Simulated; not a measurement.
Consider C.

```yaml
crystal:
  lattice:
    - [2.45600, 0.00000, 0.00000]
    - [0.00000, 4.25400, 0.00000]
    - [0.00000, 0.00000, 6.89688]
  atoms:
    - { symbol: C, position: [0.00000, 0.16667, 0.00000] }
    - { symbol: C, position: [0.50000, 0.66667, 0.00000] }
    - { symbol: C, position: [0.50000, 0.16667, 0.50000] }
    - { symbol: C, position: [0.00000, 0.66667, 0.50000] }
    - { symbol: C, position: [0.50000, 0.33333, 0.00000] }
    - { symbol: C, position: [0.00000, 0.83333, 0.00000] }
    - { symbol: C, position: [0.00000, 0.33333, 0.50000] }
    - { symbol: C, position: [0.50000, 0.83333, 0.50000] }
```

Space group Fmmm; changed on purpose from its base cell (zz strain of +3 %, PAW files); computed pressure about 4 GPa in this cell.

Computed with an electronic-structure code, DFT, PBE, PAW with the program's default frozen-core files, scalar-relativistic.

What can the converged valence pseudo-density and electron localisation function tell about the bonding?

C–C (1.42 Å): the density is about 2 e/Å³ at the midpoint; the ELF peaks at about 0.95 between the atoms, as expected for a covalent bond.

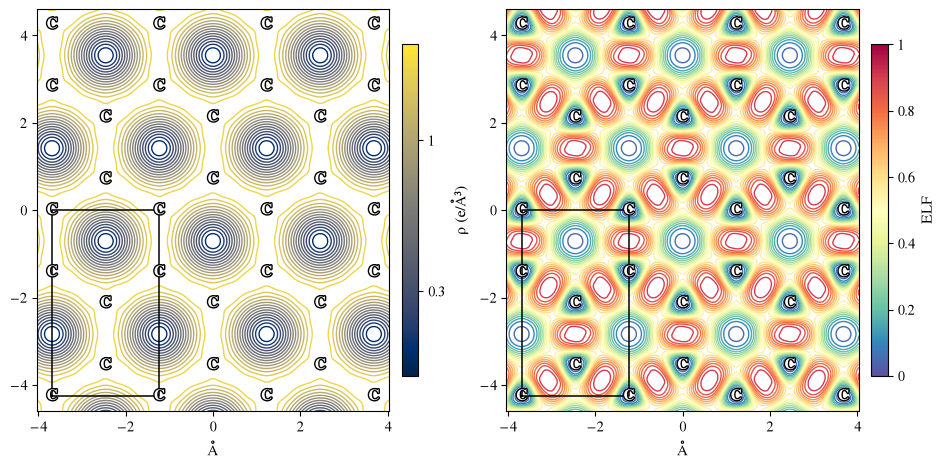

Computed valence pseudo-density and electron localisation function on the (001) plane of the conventional cell, in this order. 

Cost: the run behind this (2 atoms in its input) needed 14 s of wall time on one thread of Arm Neoverse V1, with a peak memory of 0.42 GiB. The command was `dft run input.yaml --threads 1 --pin off --max-ram 3072MiB --backend cpu --events-out ev --progress --plain --runs-dir out`. The host was shared with other jobs. The program was a development build.
